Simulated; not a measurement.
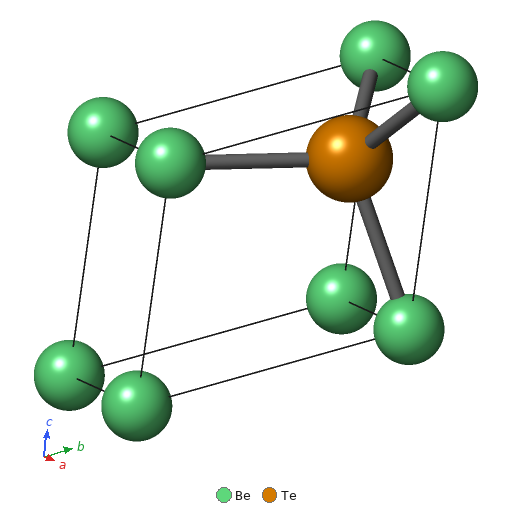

System: substitution (removed Be, added Co) in BeTe. The picture shows the cell.

Structure:
```
CELL_PARAMETERS angstrom
0.00000 2.80300 2.80300
2.80300 0.00000 2.80300
2.80300 2.80300 0.00000
ATOMIC_POSITIONS crystal
Be 0.00000 0.00000 0.00000
Te 0.75000 0.75000 0.75000
```

Computed with an electronic-structure code: charge states of a point defect in a periodic supercell, each relaxed, energies over the elements' standard states with the Fermi level at the host's valence band top, point-charge and potential alignment terms added, no band filling term, levels over that top; plane waves with PAW datasets; energies extrapolated to zero smearing. Level: PBEsol, allowed.

```tsv
setting	value
host atoms in supercell	32
wave cutoff	420 eV
k mesh	2×2×2
occupations	Gaussian
smearing width	0.01 eV
k shift	(0.5, 0.5, 0.5) (mesh steps)
start displacement	0 Å
defect kind	substitution
removed element	Be
added element	Co
defect place	(0, 0, 0) (fraction of the host cell vector)
host gap	1.837 eV
static dielectric xx yy zz	(8.56, 8.56, 8.56)
```

Predict the formation energy of each charge state against the Fermi level.

The stable charge changes at 1.16 eV (0/−1) above the valence band top. Of the charges run, the lowest is 0 at the valence band top, 0 at mid-gap and −1 at the conduction band bottom, 1.84 eV higher. With the Fermi level at mid-gap the formation energy is 1.7 eV against the elements' standard states.

```tsv
charge	formation energy with the Fermi level at the valence band top (eV)
+1	2.11
0	1.68
-1	2.84
```

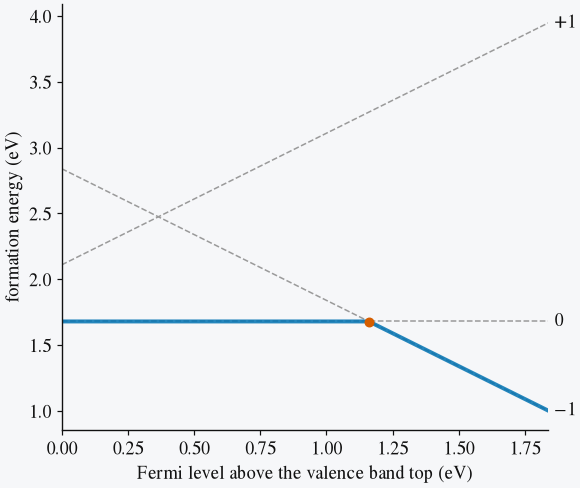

The thick line follows the lowest charge state; the axis spans the host's computed gap.

Note: another magnetic order may lie lower; charged cell in a neutralising background; coarse k mesh; narrow smearing for a metal; potential alignment in doubt; small supercell; symmetry that the supercell leaves at the site kept.

Wall time of the runs with 32 atoms in the input: PBEsol single point, 16 s; PBEsol relaxation (3 runs), 2.2 to 2.5 min each. They ran on 4 threads of Arm Neoverse V1. Launch command: `dft run input.yaml --threads 4 --pin off --max-ram 6144MiB --backend cpu --events-out ev --progress --plain --runs-dir out`. The times give a sense of scale, and aren't a controlled comparison. The machines were shared, and the program was a development build.
